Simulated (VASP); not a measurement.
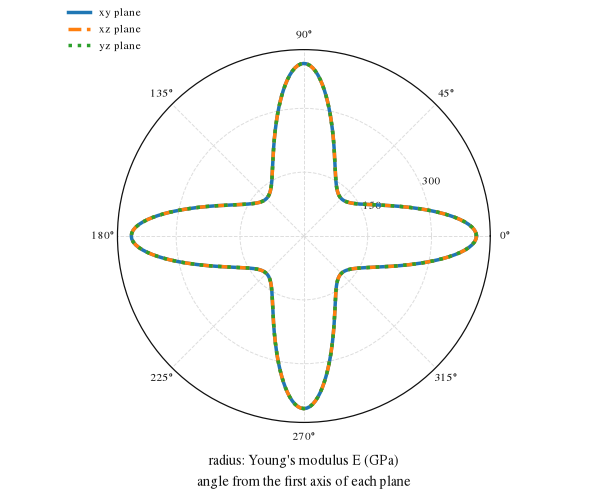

The figure shows the Young's modulus as a function of direction in the xy, xz and yz planes.

How it was computed, with VASP 6.6.1: plane-wave DFT, no spin polarisation; elastic constants in Voigt order on the axes of the given cell. Level: PBEsol.

**For which of these solids was it computed?**
A. YS, Fm-3m (No. 225), 20.4 Å³/atom
B. InP, F-43m (No. 216), 25.4 Å³/atom
C. HfB, Fm-3m (No. 225), 13.7 Å³/atom

C, HfB: E along x, y, z: 406, 406, 406 GPa. The others give: YS, E along x, y, z: 262, 262, 262 GPa; InP, E along x, y, z: 57.5, 57.5, 57.5 GPa.

Cost: 3 timed runs behind this (PBEsol elastic-constant; inputs of 2 atoms) needed 2.6 to 29 min of wall time each, on one MPI rank of various AMD EPYC and Intel Xeon processors. The hosts were shared with other jobs.
